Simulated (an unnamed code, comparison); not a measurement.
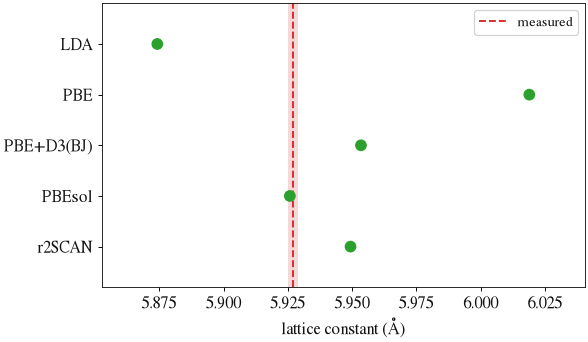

Calculation (unnamed code): density functional and related methods for the ideal system with static nuclei, beside a published experiment.

Lattice constant a (P4_32_12, standard setting) by several levels of theory beside the measured value for Ge (simple tetragonal st12 (Ge-III)), space group P4_32_12 (No. 96).

The measurement: X-ray diffraction, Rietveld refinement; polycrystal recovered from high pressure.

Settings: LDA: 420 eV, k mesh 6×6×6, own relaxed cell; PBE: 420 eV, k mesh 6×6×6, own relaxed cell; PBE+D3(BJ): 420 eV, k mesh 6×6×6, own relaxed cell; PBEsol: 420 eV, k mesh 6×6×6, own relaxed cell; r2SCAN: 500 eV, k mesh 6×6×6, own relaxed cell.

The measured value is 5.927 ± 0.002 Å. Nearest: PBEsol. From nearest to farthest: PBEsol 5.926 (under 0.05 % off); r2SCAN 5.949 (+0.4 %); PBE+D3(BJ) 5.953 (+0.4 %); LDA 5.874 (−0.9 %); PBE 6.019 (+1.6 %) (values in Å). The measurement lies within the span of the levels: LDA falls short and PBE overshoots, the usual pattern of over- and underbinding.

Keep in mind: about the measurement: metastable phase recovered from high pressure, slightly textured polycrystal; about the measurement and the calculation: same lattice constant of the same st12 phase in the same tetragonal setting; measured on a recovered polycrystal, computed with static nuclei.

Cost: 5 of the runs behind this (unnamed code; inputs of 12 atoms) took 2.7 to 4.4 min of wall time each (median 2.7 min), on 4 to 8 threads of Arm Neoverse V2 or Intel Xeon at 2.5 GHz (Skylake/Cascade Lake). Of these: PBE+D3(BJ) cell relaxation, 2.7 min on 4 threads; r2SCAN cell relaxation, 4.4 min on 4 threads. This isn't a like-for-like benchmark. The hosts were shared, and the unnamed code was a development build.
